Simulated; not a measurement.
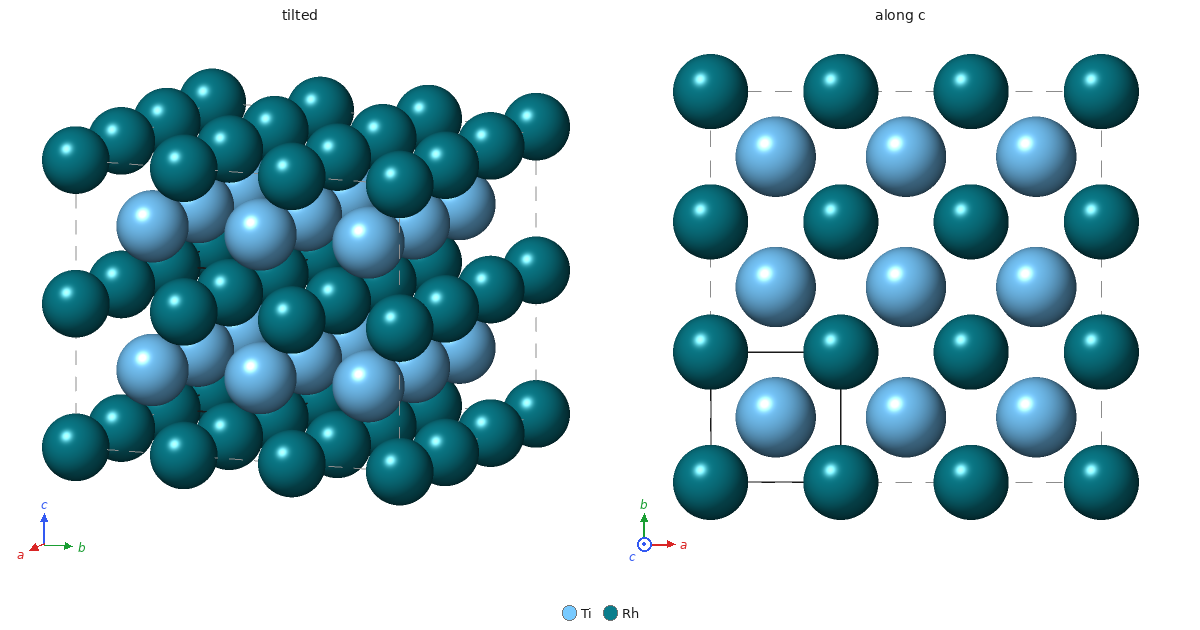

The crystal in a spheres-only representation, seen slightly off an axis and along the c axis. Solid lines give the conventional unit cell, repeated here 3×3×2 times.

TiRh, space group P4/mmm (No. 123), a = 2.69 Å, b = 2.69 Å, c = 3.35 Å, α = 90.00°, β = 90.00°, γ = 90.00°.

All computed values are from DFT r2SCAN, scalar-relativistic, plane waves, PAW. Settings: wavefunction cutoff 500 eV, 16×16×14 k-mesh, Gaussian smearing of 0.15 eV, no spin polarisation.

> Does it come out as a metal, or with a gap?

A metal: bands cross the Fermi level.

> How far is the cell from zero pressure?

The computed pressure is 60.6 GPa (compressed: it would expand). The stress isn't hydrostatic: its largest component is 64.5 GPa in size.

The structure comes from a structure as deposited in the Crystallography Open Database. The cell was then strained or its atoms displaced on purpose. The program was used for an electronic-structure calculation on it.

At this level of theory the run's own cell isn't at rest (compressed, at 61 GPa), so its distances can differ from those at equilibrium, the more so the softer the solid.

Run time: the r2SCAN single point behind this (2 atoms in its input) needed 20 s of wall time on one thread of Arm Neoverse V2, with a peak memory of 0.48 GiB. Command: `dft run input.yaml --threads 1 --pin off --max-ram 2560MiB --backend cpu --events-out ev --progress --plain --runs-dir out`. The host was shared, and the program was a development build.
